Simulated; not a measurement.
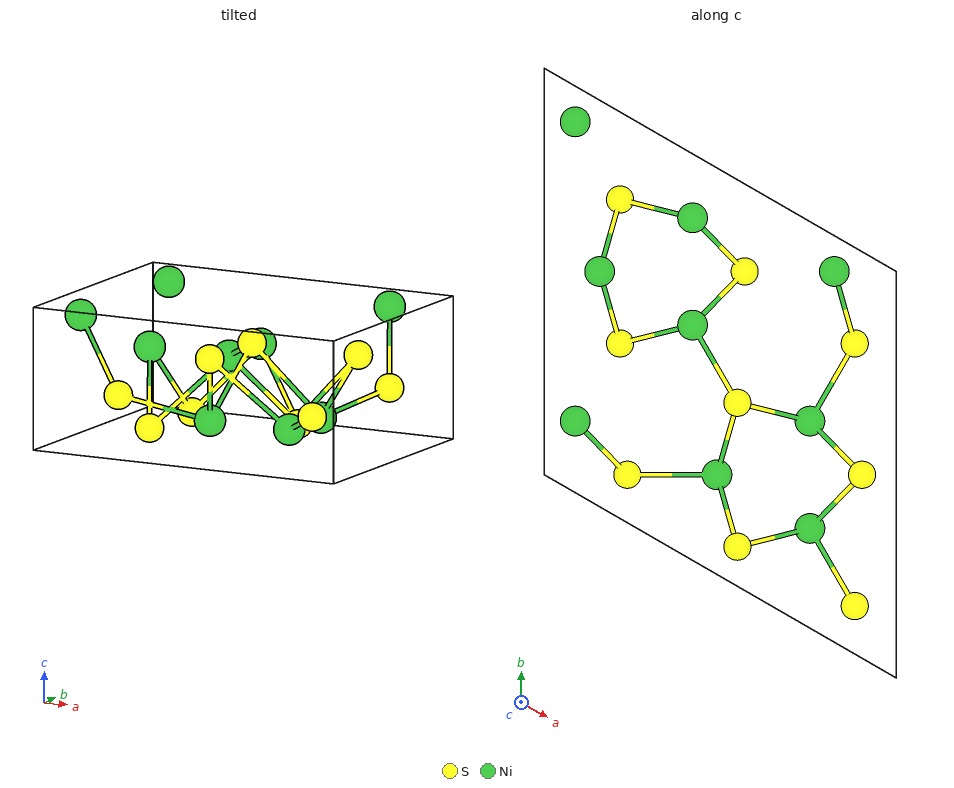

Ball-and-stick drawing of the structure, looking slightly off an axis and along the c axis. The frame is the conventional unit cell; atoms at its boundary are shown with their periodic copies. Cell: a = 9.48 Å, b = 9.48 Å, c = 3.15 Å, α = 90.00°, β = 90.00°, γ = 120.00°.

Provenance: a structure as deposited in the Crystallography Open Database; not relaxed. It was the input of a calculation with the program.

> What can be read from this drawing?

The material is NiS. The symmetry is that of R3m (No. 160), on a rhombohedral (trigonal R) lattice. The cell comprises 9 formula units: 9 Ni, 9 S. The coordination shell of S holds five Ni at about 2.1 to 2.4 Å. The neighbours of Ni are five S at about 2.1 to 2.4 Å. Not all metal-metal contacts are counted. The bonds build a three-dimensional framework.

Computational set-up: DFT, PAW plane waves, r2SCAN+U, a plane-wave cutoff of 500 eV, k-points about 0.36 Å⁻¹ apart, cold smearing of 0.038 eV, U = 2.70 eV and J = 0.59 eV on Ni d, collinear spins.

> Which atoms carry magnetic moments in this run, and how do they order?

The state reached is antiferromagnetic. Sizes: Ni 1.0 μB; net moment 0.0 μB in the run's cell of 12 atoms.

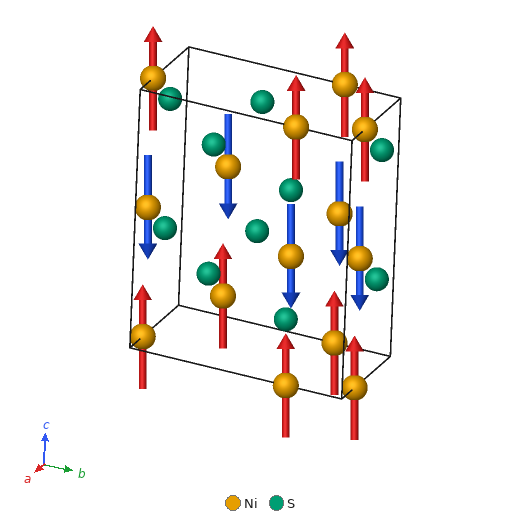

Site moments above 0.25 μB as arrows, small induced ones on non-metal atoms left out (red along the largest or up, blue against, purple across). The run's cell of 12 atoms is drawn in a reduced setting, so axes and origin can differ from the first picture.

> Predict the gap.

A metal: bands cross the Fermi level.

> What does a Bader analysis give?

Ni +0.66 e; S -0.66 e.

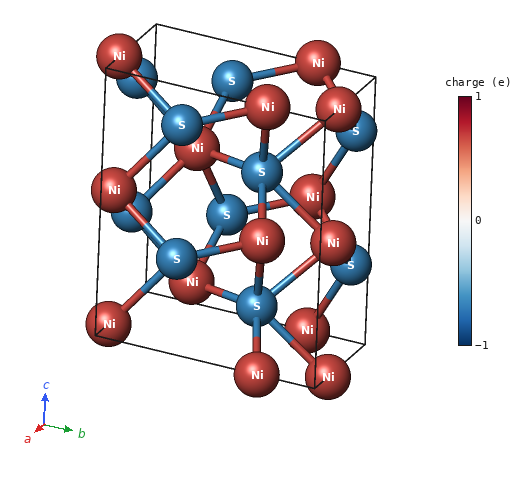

The atoms coloured by those charges. The run's cell of 12 atoms is drawn in a reduced setting, so axes and origin can differ from the first picture.

> Are forces and stress small enough to call this relaxed?

No. The largest force is 1.59 eV/Å, on S. The pressure is 8.7 GPa, so the cell would expand.

Run time: the run behind this (12 atoms in its input) took 4.8 min on 2 threads (processor not recorded). Launch command: `dft run input.yaml --threads 2 --pin off --max-ram 5120MiB --backend cpu --events-out ev --progress --plain --runs-dir out`. The program was a development build.
